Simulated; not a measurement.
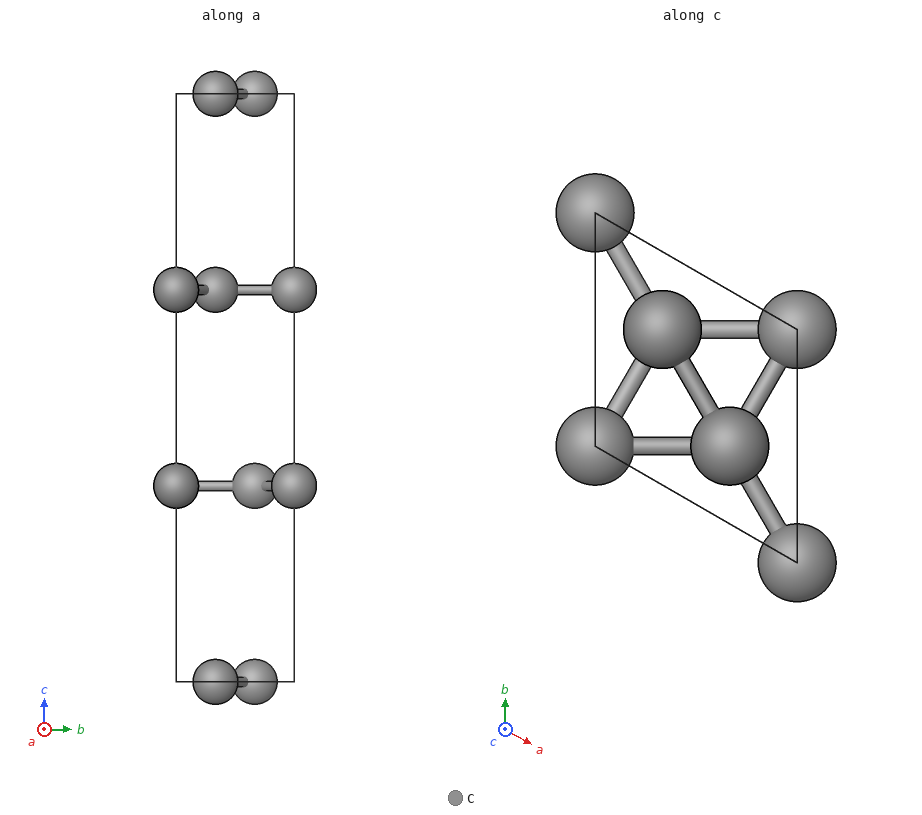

We look at a ball-and-stick model of the crystal along the a axis and along the c axis. The drawn cell (a repeat of the simulation cell) is outlined; an atom on or near a face, edge or corner is repeated at each equivalent position.

C, a = 2.46 Å, b = 2.46 Å, c = 10.61 Å, α = 90.04°, β = 89.96°, γ = 120.00°.

The numbers come from an electronic-structure code, DFT r2SCAN, scalar-relativistic, plane waves, PAW, using a 500 eV plane-wave basis, k-points about 0.22 Å⁻¹ apart, Gaussian smearing of 0.02 eV, no spin polarisation.

Question: Classify it as metallic or gapped, with the value.

Answer: A gap of 0.90 eV is left on the k-mesh.

Question: What is the pressure at this volume?

Answer: The computed pressure is 0.0 GPa, close to zero.

Source of the structure: a structure listed in the Materials Project. Earlier steps of the study may have refined or changed the cell and positions. It was run through an electronic-structure code as a DFT input.

Cost: the run behind this (2 atoms in its input, 2 SCF iterations) took 9.3 s (wall time) on one thread of Intel Xeon Platinum 8488C (Sapphire Rapids), with a peak memory of 0.46 GiB. The host was shared, so the time is rough. The program was a development build.
